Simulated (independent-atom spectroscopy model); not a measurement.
**ScAlCO: what X-rays and electrons would show**

What would one expect for ScAlCO? Wanted: its electron mean free paths, its photoelectron survey, its fluorescence spectrum and its thin-foil X-ray spectrum.

Method: independent atoms, textbook formulas over atomic cross sections; no chemical shifts or fine structure; level and line energies, yields and scattering factors come from tables; computed with independent-atom spectroscopy model, version 2.

## 1. Composition and density

- formula: ScAlCO
- density: 3.593 g/cm³ (from a measured cell)
- molar mass: 99.95 g/mol
- atoms per volume: 86.6 per nm³

| element | atoms (%) | mass (%) |
| --- | --- | --- |
| Sc | 25.0 | 45.0 |
| Al | 25.0 | 27.0 |
| C | 25.0 | 12.0 |
| O | 25.0 | 16.0 |

## 2. How far electrons travel

Model: electron mean free paths: inelastic by TPP-2M with the stated gap parameter, elastic and transport from Dirac partial-wave cross sections of free atoms, attenuation length as the inelastic path times 1 - 0.738 albedo.

Given to the script:

```json
{
  "elements": ["Sc", "Al", "C", "O"],
  "counts": [1, 1, 1, 1],
  "density": 3.593,
  "electron_energy": [100.0, 243.0, 300.0, 700.0, 1000.0, 1200.0, 6650.0, 8000.0],
  "valence_electrons": 16,
  "tpp_gap_parameter": 0.0
}
```

Units: density in g/cm³, electron_energy in eV, tpp_gap_parameter in eV.

The script writes no log. Its result record:

```text
{
  "status": "converged",
  "inelastic [nm]": [0.52858, 0.79668, 0.90632, 1.6286, 2.1305, 2.4526, 9.9167, 11.597],
  "elastic [nm]": [0.24859, 0.4104, 0.46592, 0.80267, 1.0247, 1.1676, 4.46, 5.2151],
  "transport [nm]": [0.57162, 1.4901, 1.9223, 6.0496, 10.189, 13.437, 213.37, 292.3],
  "albedo": [0.48044, 0.34838, 0.32041, 0.21211, 0.17294, 0.15435, 0.044412, 0.038161],
  "attenuation_length [nm]": [0.34117, 0.59185, 0.69201, 1.3737, 1.8586, 2.1732, 9.5917, 11.27],
  "plasmon_energy [eV]": 21.843
}
```

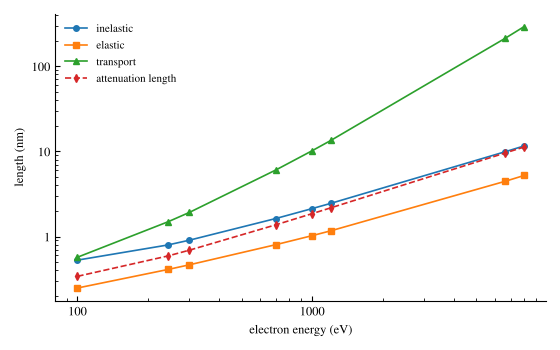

Mean free paths and the attenuation length against electron energy.

## 3. Photoelectron survey

Model: photoelectron survey: area = atoms x Dirac-Hartree-Slater cross section x dipole angular factor (unpolarised) x TPP-2M path with the stated gap; tabulated elemental binding energies, no chemical shifts, flat transmission; full shells over 14 eV, above 150 eV kinetic energy and 1 percent.

Given to the script:

```json
{
  "elements": ["Sc", "Al", "C", "O"],
  "counts": [1, 1, 1, 1],
  "density": 3.593,
  "photon_energy": 9251.7,
  "source_analyser_angle": 90,
  "valence_electrons": 16,
  "tpp_gap_parameter": 0.0
}
```

Units: density in g/cm³, photon_energy in eV, source_analyser_angle in degrees, tpp_gap_parameter in eV.

The script writes no log. Its result record:

```text
{
  "status": "converged",
  "peak_element": ["Sc", "Al", "C", "Sc", "Sc", "Sc", "O", "Al", "Sc"],
  "peak_orbital": ["3s", "2s", "1s", "2p3/2", "2p1/2", "2s", "1s", "1s", "1s"],
  "peak_binding [eV]": [51.1, 117.8, 284.2, 398.7, 403.6, 498.0, 532.0, 1559.0, 4492.0],
  "peak_area [% of strongest]": [1.6431, 1.7654, 1.0375, 2.214, 1.1838, 11.792, 3.5848, 24.346, 100.0]
}
```

With kinetic energies (work function left out):

| peak | binding (eV) | kinetic (eV) | area (%) |
| --- | --- | --- | --- |
| Sc 3s | 51.1 | 9200.6 | 1.64 |
| Al 2s | 117.8 | 9133.9 | 1.77 |
| C 1s | 284.2 | 8967.5 | 1.04 |
| Sc 2p3/2 | 398.7 | 8853.0 | 2.21 |
| Sc 2p1/2 | 403.6 | 8848.1 | 1.18 |
| Sc 2s | 498.0 | 8753.7 | 11.8 |
| O 1s | 532.0 | 8719.7 | 3.58 |
| Al 1s | 1559.0 | 7692.7 | 24.3 |
| Sc 1s | 4492.0 | 4759.7 | 100 |

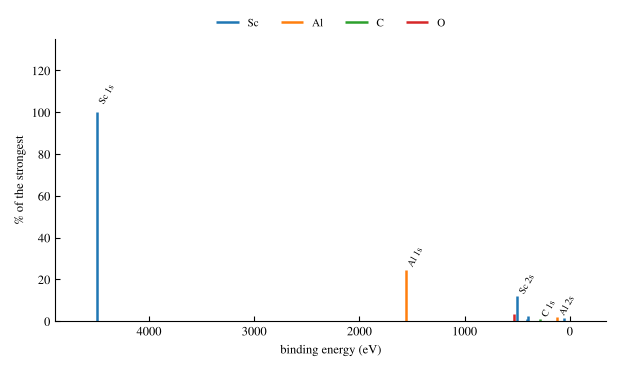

Stick spectrum (XPS); heights are relative areas.

## 4. XRF spectrum

Model: primary fluorescence of a thick sample under monochromatic X-rays (Sherman equation, cascade cross sections of xraylib); no secondary enhancement or detector response; lines over 1 keV and 0.3 percent, close pairs merged; depth is the 1/e depth of the way in and out.

Given to the script:

```json
{
  "elements": ["Sc", "Al", "C", "O"],
  "counts": [1, 1, 1, 1],
  "density": 3.593,
  "photon_energy": 17.479,
  "incidence_angle": 90,
  "take_off_angle": 30
}
```

Units: density in g/cm³, photon_energy in keV, incidence_angle in degrees, take_off_angle in degrees.

The script writes no log. Its result record:

```text
{
  "status": "converged",
  "line_element": ["Al", "Sc", "Sc"],
  "line_name": ["Ka1+2", "Ka1+2", "Kb1+3"],
  "line_energy [keV]": [1.4867, 4.0891, 4.4605],
  "line_intensity [% of strongest]": [0.41399, 100.0, 16.212],
  "line_depth [um]": [1.0609, 8.1069, 10.243]
}
```

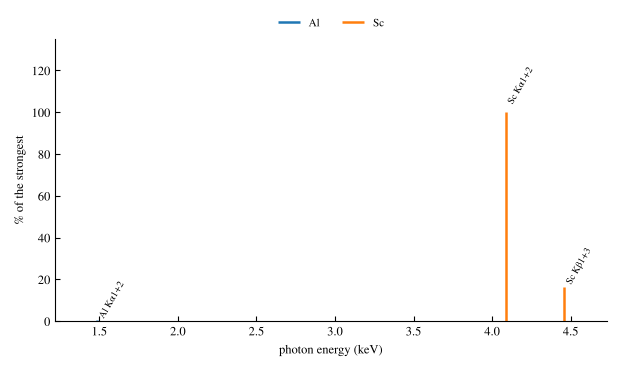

Stick spectrum (XRF), without widths or background.

## 5. X-ray lines from a thin foil

Model: thin-foil X-ray emission: photons = atoms x relativistic binary-encounter-Bethe cross section (averaged denominator) with Coster-Kronig feeding x tabulated yield and branching; no absorption or detector response; main K, L (from Ca) and M (from Gd) lines over 0.5 percent, close pairs merged.

Given to the script:

```json
{
  "elements": ["Sc", "Al", "C", "O"],
  "counts": [1, 1, 1, 1],
  "density": 3.593,
  "beam_energy": 120.0,
  "range_end": 20
}
```

Units: density in g/cm³, beam_energy in keV, range_end in keV.

The script writes no log. Its result record:

```text
{
  "status": "converged",
  "line_element": ["C", "Sc", "Sc", "Sc", "Sc", "Sc", "O", "Al", "Al", "Sc", "Sc"],
  "line_name": ["Ka1+2", "Ll", "Ln", "La1+2", "Lb1", "Lb3+4", "Ka1+2", "Ka1+2", "Kb1+3", "Ka1+2", "Kb1+3"],
  "line_energy [keV]": [0.2774, 0.3484, 0.3529, 0.3956, 0.4001, 0.4681, 0.5249, 1.4867, 1.5541, 4.0891, 4.4605],
  "line_intensity [% of strongest]": [40.706, 10.229, 4.9909, 11.177, 5.6649, 3.0674, 53.258, 82.961, 1.0961, 100.0, 12.831]
}
```

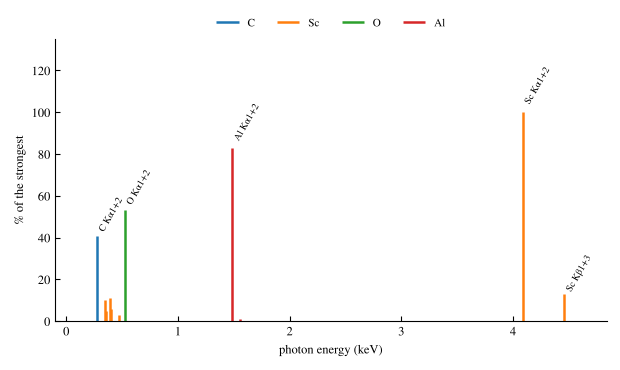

Stick spectrum (EDX), without widths or background.

## 6. What came out

| quantity | value |
| --- | --- |
| inelastic path at 1000 eV | 2.13 nm |
| attenuation length there | 1.86 nm |
| free-electron plasmon energy | 21.8 eV |
| strongest photoelectron peak | Sc 1s, 4492 eV |
| strongest fluorescence line | Sc Kα1+2, 4.089 keV |
| depth of that line | 8.11 μm |
| strongest thin-foil line | Sc Kα1+2, 4.089 keV |

What this shows: Three attenuation lengths at 1000 eV make 5.6 nm, the depth that gives 95 % of the signal at normal exit. Above that the inelastic path grows about as energy to the power 0.81. With the gap parameter at zero the paths are too short if the compound is an insulator. In the survey the strongest is Sc 1s at 4492 eV; Sc gives 79 % of the summed signal with 25 % of the atoms. The 2s peaks of N, O and F are left out. At this photon energy non-dipole terms, left out here, change the areas. The strongest feature of the fluorescence is Sc Kα1+2 at 4.089 keV. With 25 % of the atoms, Sc carries over 99 % of the listed signal. C and O show nothing within the model's range and threshold. In the thin-foil spectrum the strongest is Sc Kα1+2 at 4.089 keV; Sc gives 45 % of the summed signal with 25 % of the atoms. Al Kα1+2 follows closely at 83 %. C Kα1+2 and Sc Lα1+2 lie only 120 eV apart and may overlap, as may others. Independent atoms give no chemical shifts, near-edge structure or detector effects.
